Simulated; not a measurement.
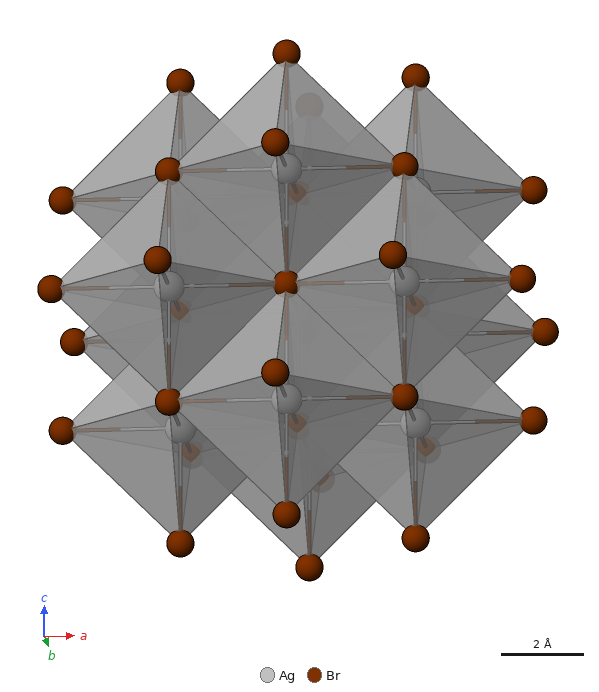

The starting point is a symmetric starting cell of AgBr. Style: polyhedral. Shown: the conventional cell (4 times the calculation's cell), from a free direction. Lengths and directions refer to the drawn axes.

All numbers below come from DFT PBE, scalar-relativistic, plane waves, PAW. Set-up: plane-wave cutoff 420 eV; k-point mesh 8 × 8 × 8; occupations gaussian; smearing width 0.02 eV; no spin polarisation.

Change: All lengths are scaled by +1.1 % (volume +3.4 %), the atoms keeping their fractional coordinates. No relaxation follows. The starting cell wasn't computed here and needn't be at equilibrium, so pressure and forces aren't due to the change alone.

Question: What is the effect?

Answer: The pressure is 0.1 GPa (not all of it need come from the change, since the unchanged cell can be under pressure at this level too). All forces vanish by symmetry. Some distances before and after: Ag–Br 2.886 → 2.919 Å. The space group stays Fm-3m (No. 225).

Cost: the PBE single point behind this (2 atoms in its input) took 1 s of wall time on one thread (processor not recorded). The program was a development build.
